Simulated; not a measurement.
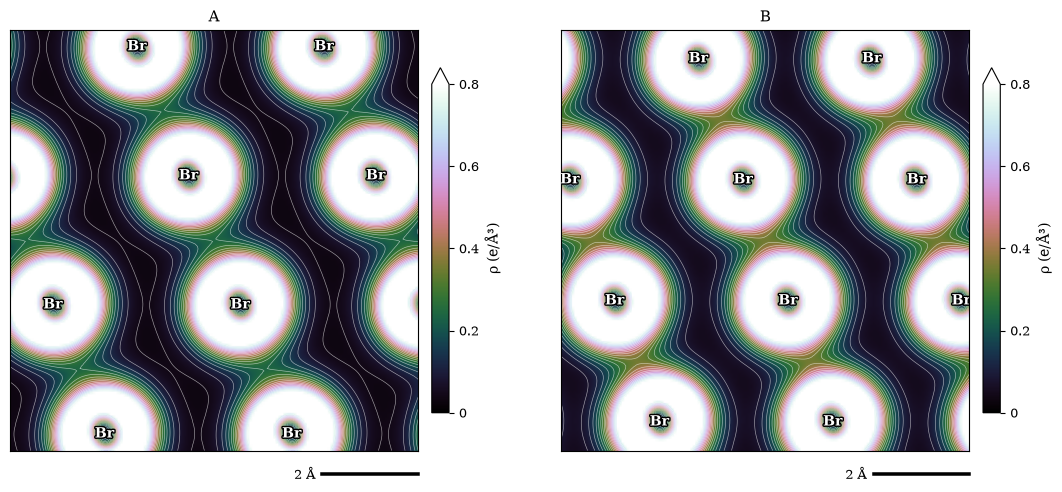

Br. The valence pseudo-density of two cells that differ in size and shape, on the (011̄) plane of each (indices in the axes of the calculation cell), at one length scale and on one colour scale; one has 22.4 and the other 28.0 Å³ an atom.

Theory: DFT LDA+D3(BJ), scalar-relativistic, plane waves, PAW.

The larger cell:

```
Br
1.0
    -1.45070    1.45070    3.32537
     1.45070   -1.45070    3.32537
     1.45070    1.45070   -3.32537
Br
1
Cartesian
  0.0000 0.0000 0.0000
```

The smaller cell: a = 3.618 Å, b = 3.618 Å, c = 3.591 Å, α = 136.11°, β = 136.11°, γ = 62.81°.

### Which panel shows the smaller cell, and what does the compression change?

Panel B is the smaller cell, by 20 % in volume. From the larger cell to the smaller, the shortest Br–Br contact goes from 2.90 to 2.69 Å, and the density at its midpoint from 0.24 to 0.35 e/Å³, the ELF there from 0.30 to 0.35; the pressure goes from −6 to 5 GPa.

Run times: of two timed runs behind this (LDA+D3(BJ) single point), the shorter needed 31 s of wall time and the longer 89 s, on one thread of Arm Neoverse N1. The hosts were shared, so the times are rough. The program was a development build.
